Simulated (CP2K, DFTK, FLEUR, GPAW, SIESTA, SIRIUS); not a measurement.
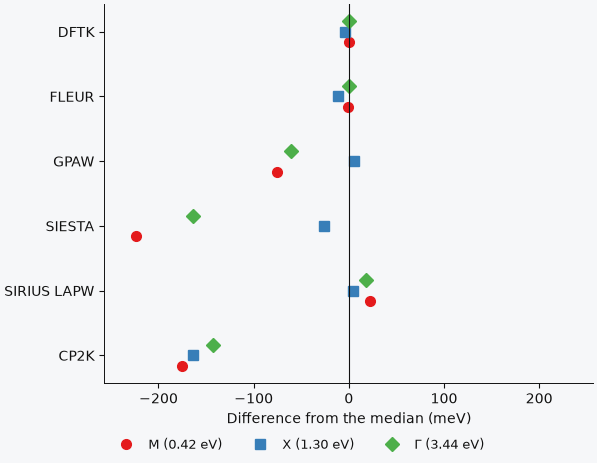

Lowest conduction level at each named k point, counted from the valence-band top at M, for PtS, space group P4_2/mmc (No. 131), 4 atoms in the cell; a = 3.494 Å, c = 6.116 Å (tetragonal axes). Six programs ran PBEsol (no spin polarisation, no spin-orbit coupling) on the same cell and 8×8×5 k mesh. The plot shows each result less the median of the plane-wave and all-electron runs, which the legend gives.

Q: What spread should one expect between these programs?

A: The plane-wave and all-electron programs (SIRIUS LAPW, FLEUR, GPAW and DFTK) agree within 99 meV at these points; their potentials differ as well, also in the shells treated as valence. SIESTA departs by up to −223 meV (at M) and CP2K departs by up to −176 meV (at M).

```
    program          kind  valence electrons  M (eV)  X (eV)  Γ (eV)
       CP2K   local basis                 48   0.242   1.140   3.295
SIRIUS LAPW  all-electron                  –   0.440   1.308   3.456
     SIESTA   local basis                 48   0.194   1.278   3.274
       GPAW   plane waves                 44   0.342   1.309   3.377
      FLEUR  all-electron                  –   0.417   1.293   3.438
       DFTK   plane waves                 48   0.418   1.300   3.438
```

Settings. POTENTIAL_UZH Pt GTH-PBE-q18, S GTH-PBE-q6; TZVP-MOLOPT-PBE-GTH basis, Fermi-Dirac smearing of 0.05 eV (CP2K 2026.2). all-electron FP-LAPW, Fermi-Dirac smearing of 0.05 eV (SIRIUS 7.12.0). PseudoDojo 0.4 standard (PBEsol files), Fermi-Dirac smearing of 0.05 eV (SIESTA 5.4.2). PAW data sets generated in the run's folder for this functional, 600 eV cutoff, Fermi-Dirac smearing of 0.05 eV (GPAW 26.7.0). all-electron, Fermi-Dirac smearing of 0.05 eV (FLEUR). dojo.nc.sr.pbesol.v0_4_1.standard.upf (PBEsol), 1143 eV cutoff, Fermi-Dirac smearing of 0.05 eV (DFTK 0.8.2).

Spin-orbit coupling is left out, which matters for Pt. LDA, GGA and most meta-GGA functionals understate gaps. The cell comes from a database of computed structures, and whether it is the stable form of this composition wasn't checked. SIESTA and CP2K: the basis of atomic orbitals isn't converged, which shifts gaps and empty levels. CP2K: the potentials were made for another functional.

Wall-clock times with 4 atoms in the input: PBEsol single point in GPAW, 2.3 min on one thread. The hosts were shared, so the times are rough.
